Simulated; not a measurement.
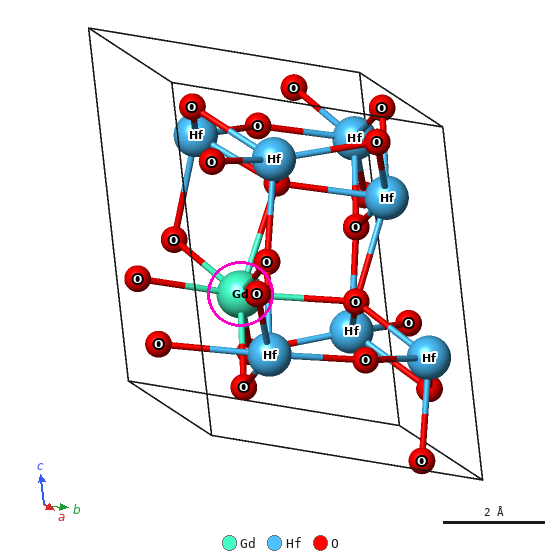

Figure: ball-and-stick view slightly off an axis. The supercell is outlined; an atom on or near a face, edge or corner is repeated at each equivalent position. The host is HfO2, in a cell of 24 sites, and the cell is neutral. A ring marks the defect's site.

### What defect is present?

Gadolinium on a hafnium site (a substitutional impurity). It is bonded to seven O at about 2.2 to 2.4 Å. Not all metal-metal contacts are counted.

The atoms were relaxed in the host's cell with DFT PBE, scalar-relativistic, plane waves, PAW.

Run time: the PBE relaxation behind this (24 atoms in its input) took 77 s on 8 threads of Arm Neoverse V2, with a peak memory of 2.1 GiB. The machine was shared with other jobs. The program was a development build.
